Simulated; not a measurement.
## Run report: Ti17ReO36 (charge +1), single-point calculation (part 3 of 3)

The same run, continued: Ti17ReO36 (defect cell, 54 atoms in the cell, total charge +1); DFT PBE, scalar-relativistic, plane waves, PAW, spin-polarised; cutoff 420 eV, 2×1×2 k-mesh, Gaussian smearing of 0.05 eV, collinear spins. The structure derives from a Materials Project entry.

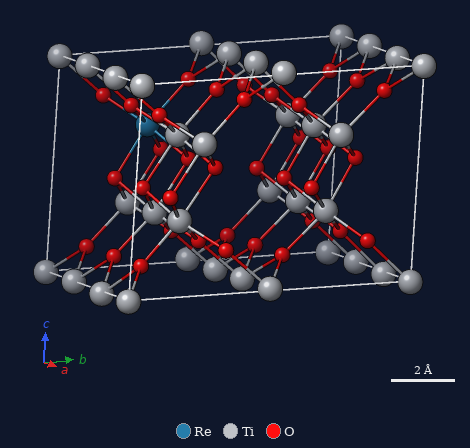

Figure 1. The structure as given in the input (ball-and-stick view of the cell of the calculation, seen slightly off an axis). An atom can appear more than once, as a periodic image.

Log, continued
```
  k-point 0 ↑: bands = ["-72.6441", "-48.5716", "-48.5307", "-48.5028", "-48.4965", "-48.4785", "-48.4746", "-48.4622", "-48.4415", "-48.4402", ... 63 levels left out ..., "-9.5228", "-9.3768", "-9.2672", "-9.1580", "-9.1029", "-9.0571", "-8.9147", "-8.8342", "-8.7117", "-8.6621", "-8.6466", "-8.6124", "-8.5821", "-8.5485", "-8.5056", "-8.4895", "-8.4301", "-8.4147", "-8.3520", "-8.3291", "-8.2757", "-8.2363", "-8.2230", "-8.2032", "-8.1760", "-8.1592", "-8.1242", "-8.1053", "-8.0943",
      "-8.0863", "-8.0763", "-7.9931", "-7.9790", "-7.8766", "-7.7618", "2.3911", "2.4780", "2.8240", "2.9593", "3.0453", "3.1225", "3.2958", "3.3775", "3.4361", "3.6831", "3.7183", "3.7370", "3.7693", "3.8065", "3.8727", "3.8911", "3.9298", "3.9445", "3.9810", "3.9937", "4.0210", "4.0640", "4.0880", "4.1131", "4.1485", "4.1773", "4.1815", "4.2540", "4.3521", "4.3900", "4.4147", "4.4323", "4.5026", "4.5037",
      "4.6028", "4.6089", "4.6625", "4.6894", "4.7080", "4.7759", "4.7992", "4.8600", "4.8930", "4.9497", "4.9594", "5.0018", "5.0596", "5.1131", "5.1434", "5.2102", "5.2246", "5.2595", "5.3096", "5.3514", "5.3829", "5.3889", "5.4996", "5.7004", "5.7358", "5.7889", "5.8316", "5.8929", "5.9381", "5.9665", "6.0314", "6.0741", "6.1151", "6.1581", "6.1869", "6.2128", "6.2718", "6.2972", "6.3223", "6.3320",
      "6.3669", "6.4333", "6.4424", "6.4673", "6.5060", "6.5207", "6.6021", "6.6587", "6.6811", "6.7285", "6.8288", "6.8500", "6.9416", "6.9945", "7.0374", "7.0449", "7.1113", "7.1343", "7.1756", "7.1880", "7.2264", "7.2441", "7.2956", "7.3278", "7.3341", "7.3587", "7.4412", "7.4561", "7.6262", "7.6475", "7.7097", "7.7659", "7.8563", "8.0877", "9.2533", "9.5010", "9.6267", "10.4669", "10.5509", "10.6700",
      "10.7355", "10.8250", "10.8343", "10.8632", "10.8931", "10.9280", "10.9401", "11.0390", "11.0728", "11.0881", "11.1176", "11.1534", "11.1809", "11.2237", "11.2738", "11.2898", "11.2982", "11.3078", "11.3368", "11.3654", "11.3871", "11.4522", "11.4856", "11.5023", "11.5414", "11.6400", "11.6497", "11.6728", "11.6954", "11.7224", "11.7946", "11.8043", "11.8642", "11.8832", "11.9061", "11.9251", "11.9852", "11.9985", "12.0039", "12.0301",
      "12.0543", "12.0715", "12.1205", "12.1288", "12.2875", "12.3056", "12.3446", "12.7785", "13.3143", "13.4413", "13.4893"]
  k-point 1 ↑: bands = ["-72.6441", "-48.5716", "-48.5307", "-48.5026", "-48.4967", "-48.4784", "-48.4747", "-48.4622", "-48.4416", "-48.4400", ... 63 levels left out ..., "-9.5371", "-9.4452", "-9.2842", "-9.1766", "-9.0825", "-9.0763", "-8.9645", "-8.8711", "-8.7667", "-8.6700", "-8.6492", "-8.6114", "-8.5569", "-8.5350", "-8.5238", "-8.5076", "-8.4618", "-8.3970", "-8.3617", "-8.3330", "-8.2576", "-8.2471", "-8.2048", "-8.1795", "-8.1556", "-8.1417", "-8.1263", "-8.1127", "-8.0774",
      "-8.0547", "-8.0341", "-8.0002", "-7.9911", "-7.8178", "-7.7928", "2.3373", "2.4534", "2.8176", "2.9690", "3.0508", "3.1662", "3.3233", "3.3803", "3.4819", "3.6522", "3.6864", "3.7280", "3.7551", "3.7892", "3.8899", "3.9019", "3.9122", "3.9539", "4.0044", "4.0383", "4.0546", "4.1015", "4.1266", "4.1438", "4.1690", "4.1800", "4.1891", "4.2275", "4.2756", "4.3536", "4.3749", "4.4423", "4.4551", "4.5072",
      "4.5521", "4.6066", "4.6286", "4.6435", "4.6650", "4.7487", "4.8433", "4.8930", "4.9145", "4.9397", "4.9674", "5.0115", "5.0534", "5.0677", "5.1114", "5.1592", "5.1933", "5.2290", "5.3165", "5.3580", "5.4192", "5.5612", "5.5992", "5.6558", "5.6922", "5.7155", "5.8075", "5.8955", "5.9616", "6.0037", "6.0894", "6.0985", "6.1495", "6.1657", "6.1906", "6.2366", "6.2870", "6.3088", "6.3375", "6.3695",
      "6.3909", "6.4417", "6.4867", "6.5328", "6.5439", "6.5707", "6.6101", "6.6344", "6.6996", "6.7436", "6.8114", "6.8166", "6.8363", "6.9734", "6.9979", "7.0096", "7.0556", "7.1034", "7.1409", "7.2106", "7.2248", "7.2577", "7.3025", "7.3278", "7.3592", "7.4180", "7.4493", "7.4646", "7.5028", "7.6595", "7.6768", "7.8165", "7.8586", "8.0248", "9.2541", "9.5069", "9.5895", "10.5450", "10.5825", "10.6155",
      "10.7051", "10.7769", "10.8210", "10.8518", "10.8742", "10.9073", "10.9420", "10.9642", "11.0215", "11.0500", "11.1052", "11.1447", "11.1673", "11.2227", "11.2389", "11.2769", "11.2957", "11.3189", "11.3604", "11.3956", "11.3974", "11.4602", "11.4790", "11.5342", "11.5826", "11.5998", "11.6339", "11.6559", "11.6964", "11.7306", "11.7590", "11.8281", "11.8457", "11.8711", "11.8807", "11.9010", "11.9972", "12.0313", "12.0415", "12.0852",
      "12.0978", "12.1256", "12.1725", "12.1962", "12.2970", "12.3164", "12.5793", "12.6983", "13.1224", "13.4374", "13.4769"]
  k-point 2 ↑: bands = ["-72.6441", "-48.5709", "-48.5317", "-48.5013", "-48.4948", "-48.4814", "-48.4767", "-48.4606", "-48.4412", "-48.4405", ... 63 levels left out ..., "-9.4840", "-9.4626", "-9.2912", "-9.1768", "-9.0942", "-9.0398", "-8.9047", "-8.8975", "-8.7468", "-8.7250", "-8.7067", "-8.6250", "-8.5705", "-8.5519", "-8.4795", "-8.4590", "-8.4150", "-8.4040", "-8.3406", "-8.3088", "-8.2935", "-8.2843", "-8.2192", "-8.2051", "-8.1820", "-8.1583", "-8.1536", "-8.1412", "-8.1277",
      "-8.0118", "-7.9714", "-7.9140", "-7.8859", "-7.8847", "-7.8578", "2.4225", "2.5734", "2.7412", "2.8798", "2.9377", "3.2560", "3.3611", "3.4703", "3.5088", "3.5364", "3.5604", "3.5819", "3.6310", "3.6917", "3.7091", "3.8271", "3.8434", "3.9083", "3.9585", "4.0097", "4.0313", "4.0760", "4.0928", "4.1211", "4.1679", "4.2411", "4.2547", "4.2671", "4.2965", "4.3221", "4.3563", "4.3984", "4.4027", "4.4278",
      "4.5123", "4.5849", "4.6337", "4.6609", "4.7364", "4.7602", "4.7746", "4.9080", "4.9415", "5.0841", "5.1015", "5.1199", "5.1669", "5.1941", "5.3343", "5.3669", "5.4302", "5.4473", "5.6059", "5.6568", "5.7113", "5.7363", "5.7562", "5.7802", "5.8056", "5.8488", "5.8525", "5.8941", "5.9246", "5.9549", "6.0077", "6.0104", "6.0660", "6.1433", "6.1711", "6.1976", "6.2074", "6.2435", "6.2828", "6.3085",
      "6.3215", "6.3334", "6.3417", "6.3639", "6.3964", "6.4125", "6.4744", "6.5019", "6.6573", "6.6949", "6.7175", "6.7468", "6.8123", "6.8435", "6.9099", "6.9848", "7.0645", "7.0874", "7.1383", "7.1535", "7.2007", "7.2570", "7.2953", "7.3103", "7.3381", "7.3543", "7.3899", "7.4039", "7.4871", "7.5884", "7.7959", "7.8340", "7.9200", "7.9904", "9.3700", "9.4863", "9.6290", "10.6054", "10.7147", "10.7460",
      "10.7626", "10.8158", "10.8369", "10.9068", "10.9447", "10.9676", "10.9928", "11.0035", "11.0486", "11.0798", "11.0987", "11.1463", "11.1957", "11.2228", "11.2545", "11.2677", "11.2725", "11.3177", "11.3655", "11.4016", "11.4621", "11.4726", "11.5049", "11.5274", "11.5676", "11.5827", "11.5921", "11.6475", "11.6807", "11.7376", "11.7690", "11.7908", "11.8087", "11.8274", "11.8465", "11.8680", "11.8845", "11.9617", "11.9746", "12.0032",
      "12.0654", "12.1227", "12.1485", "12.1594", "12.2152", "12.2432", "12.6391", "12.7059", "13.4347", "13.4555", "13.5132"]
  k-point 3 ↓: bands = ["-71.9341", "-48.5492", "-48.5154", "-48.4885", "-48.4663", "-48.4584", "-48.4428", "-48.4371", "-48.4304", "-48.4092", ... 63 levels left out ..., "-9.4254", "-9.3260", "-9.2591", "-9.2150", "-9.0679", "-8.9644", "-8.9519", "-8.9005", "-8.8580", "-8.7762", "-8.6731", "-8.6299", "-8.6010", "-8.5775", "-8.4871", "-8.4520", "-8.4283", "-8.3744", "-8.3209", "-8.3109", "-8.2890", "-8.2762", "-8.1975", "-8.1789", "-8.1666", "-8.1329", "-8.1211", "-8.1103", "-8.0886",
      "-7.9536", "-7.9337", "-7.9090", "-7.9045", "-7.8829", "-7.8604", "2.5179", "2.7755", "3.0043", "3.0559", "3.1005", "3.3058", "3.4390", "3.4865", "3.5299", "3.5469", "3.6085", "3.6477", "3.6877", "3.7330", "3.7418", "3.8659", "3.8969", "3.9299", "3.9692", "3.9857", "4.0048", "4.0937", "4.1423", "4.1454", "4.1653", "4.1933", "4.2441", "4.2629", "4.2987", "4.3150", "4.3281", "4.3939", "4.4650", "4.5186",
      "4.5345", "4.5741", "4.6073", "4.6628", "4.7458", "4.7782", "4.8565", "4.8838", "4.9470", "5.1584", "5.1771", "5.1875", "5.2574", "5.3088", "5.3858", "5.4331", "5.4905", "5.5481", "5.5823", "5.6113", "5.6709", "5.7294", "5.7441", "5.7796", "5.8020", "5.8201", "5.8736", "5.9177", "5.9425", "5.9833", "5.9977", "6.0401", "6.0928", "6.1168", "6.1750", "6.2377", "6.2709", "6.2961", "6.3258", "6.3520",
      "6.3643", "6.4340", "6.4436", "6.4552", "6.4926", "6.5075", "6.5317", "6.5738", "6.6288", "6.6669", "6.7211", "6.7586", "6.7732", "6.7931", "6.8584", "6.9247", "6.9750", "6.9941", "7.0859", "7.0958", "7.1138", "7.3200", "7.3272", "7.3767", "7.3871", "7.4515", "7.4866", "7.5577", "7.5984", "7.6059", "7.7245", "7.8073", "7.8863", "7.9694", "10.0549", "10.3369", "10.3756", "10.6071", "10.7145", "10.7371",
      "10.7574", "10.8247", "10.8614", "10.9061", "10.9490", "11.0148", "11.0426", "11.0583", "11.0767", "11.1192", "11.1412", "11.1800", "11.2105", "11.2342", "11.3038", "11.3107", "11.3278", "11.3500", "11.4210", "11.4598", "11.4889", "11.5010", "11.5143", "11.5459", "11.5573", "11.5857", "11.5980", "11.6151", "11.6186", "11.6667", "11.7222", "11.8096", "11.8384", "11.8637", "11.9000", "11.9685", "11.9858", "12.0254", "12.0665", "12.1048",
      "12.1464", "12.1607", "12.1754", "12.2480", "12.3859", "12.3990", "12.5332", "12.5779", "13.3935", "13.4103", "13.4964"]
--- Löwdin populations: 54 sites ---
  site symbol       q [e]    m [muB]
     0     Re     13.2852     1.4187
     1     Ti     10.6384     0.0023
     2     Ti     10.6398     0.0346
     3     Ti     10.6343     0.0013
     4     Ti     10.6388     0.0345
     5     Ti     10.6350     0.0011
     6     Ti     10.6364     0.0132
     7     Ti     10.6367     0.0015
     8     Ti     10.6335     0.0152
     9     Ti     10.6346     0.0044
    10     Ti     10.6386     0.0051
    11     Ti     10.6344     0.0044
    12     Ti     10.6146     0.0394
    13     Ti     10.6138     0.0176
    14     Ti     10.6156     0.0413
    15     Ti     10.6125     0.0238
    16     Ti     10.6108     0.0035
    17     Ti     10.6090     0.0049
    18      O      6.6293    -0.0000
    19      O      6.6377    -0.0023
    20      O      6.6425    -0.0002
    21      O      6.6320     0.0004
    22      O      6.6394    -0.0003
    23      O      6.6305     0.0005
    24      O      6.6015     0.0885
    25      O      6.5938    -0.0001
    26      O      6.6000     0.0850
    27      O      6.5951    -0.0001
    28      O      6.5764     0.0026
    29      O      6.5923     0.0001
    30      O      6.6540     0.0015
    31      O      6.6521     0.0028
    32      O      6.6417     0.0010
    33      O      6.6510    -0.0004
    34      O      6.6429    -0.0007
    35      O      6.6515     0.0029
    36      O      6.6358     0.0458
    37      O      6.6576    -0.0008
    38      O      6.6368     0.0477
    39      O      6.6546    -0.0011
    40      O      6.6423     0.0076
    41      O      6.6535    -0.0003
    42      O      6.6009     0.0247
    43      O      6.5976     0.0006
    44      O      6.5888     0.0016
    45      O      6.5930     0.0004
    46      O      6.5903     0.0020
    47      O      6.5952     0.0008
    48      O      6.6451    -0.0012
    49      O      6.6332    -0.0010
    50      O      6.6352     0.0006
    51      O      6.6270     0.0016
    52      O      6.6377     0.0000
    53      O      6.6234     0.0018
  spilling = 0.003518 (of n_electrons = 434.000000)
--- Bader charges: 54 sites ---
  site symbol  charge [e]  shift [e]    m [muB]
     0     Re      2.4545     0.0004     1.3563
     1     Ti      2.2630     0.0038     0.0021
     2     Ti      2.2576     0.0037     0.0310
     3     Ti      2.2638     0.0038     0.0011
     4     Ti      2.2582     0.0037     0.0309
     5     Ti      2.2634     0.0038     0.0009
     6     Ti      2.2651     0.0037     0.0117
     7     Ti      2.2634     0.0038     0.0013
     8     Ti      2.2665     0.0037     0.0133
     9     Ti      2.2635     0.0037     0.0034
    10     Ti      2.2591     0.0039     0.0041
    11     Ti      2.2624     0.0037     0.0035
    12     Ti      2.2920     0.0037     0.0342
    13     Ti      2.2928     0.0037     0.0155
    14     Ti      2.2917     0.0037     0.0358
    15     Ti      2.2938     0.0037     0.0209
    16     Ti      2.2969     0.0039     0.0030
    17     Ti      2.2984     0.0038     0.0040
    18      O     -1.0964     0.0010     0.0215
    19      O     -1.1376     0.0020    -0.0004
    20      O     -1.1413     0.0019     0.0005
    21      O     -1.1317     0.0020     0.0011
    22      O     -1.1379     0.0019     0.0003
    23      O     -1.1311     0.0020     0.0011
    24      O     -1.0549     0.0009     0.0990
    25      O     -1.0854     0.0020     0.0001
    26      O     -1.0532     0.0010     0.0953
    27      O     -1.0864     0.0020     0.0002
    28      O     -1.0729     0.0021     0.0032
    29      O     -1.0843     0.0020     0.0003
    30      O     -1.1442     0.0018     0.0028
    31      O     -1.1460     0.0018     0.0031
    32      O     -1.1341     0.0018     0.0012
    33      O     -1.1408     0.0018     0.0000
    34      O     -1.1347     0.0019     0.0000
    35      O     -1.1457     0.0018     0.0031
    36      O     -1.0959     0.0009     0.0680
    37      O     -1.1482     0.0017    -0.0004
    38      O     -1.0964     0.0009     0.0700
    39      O     -1.1462     0.0018    -0.0006
    40      O     -1.1349     0.0018     0.0084
    41      O     -1.1445     0.0018    -0.0001
    42      O     -1.0534     0.0008     0.0341
    43      O     -1.0876     0.0020     0.0010
    44      O     -1.0800     0.0020     0.0030
    45      O     -1.0842     0.0020     0.0008
    46      O     -1.0811     0.0020     0.0032
    47      O     -1.0857     0.0020     0.0012
    48      O     -1.1430     0.0019     0.0002
    49      O     -1.1345     0.0020    -0.0005
    50      O     -1.1366     0.0020     0.0017
    51      O     -1.1301     0.0020     0.0018
    52      O     -1.1393     0.0020     0.0011
    53      O     -1.1258     0.0020     0.0018
  estimated error of the sums over rays = 5.8e-4 e
```

Summary

```csv
quantity,value
outcome,converged
electrons treated,434
free energy,−73866.9905 eV
Fermi energy,9.546 eV
gap on the k-point mesh,0.07 eV
net moment of the cell,2.00 μB
integrated absolute moment,2.14 μB
largest force (length of the vector),1.716 eV/Å
hardware,"8 threads of Arm Neoverse V2, 24 GiB of memory available, shared host"
wall time,94 s (CPU time 12 min)
peak memory,5 GiB
```

Notes

The cell is charged and computed with a neutralising background, so its energy and pressure depend on the cell and aren't those of a real crystal. The mesh needn't hold the band edges, so the true gap of this method can differ. Spin–orbit coupling is left out, which matters for Re. The k-point mesh may be coarse for a cell of this size, so the results may not be converged.
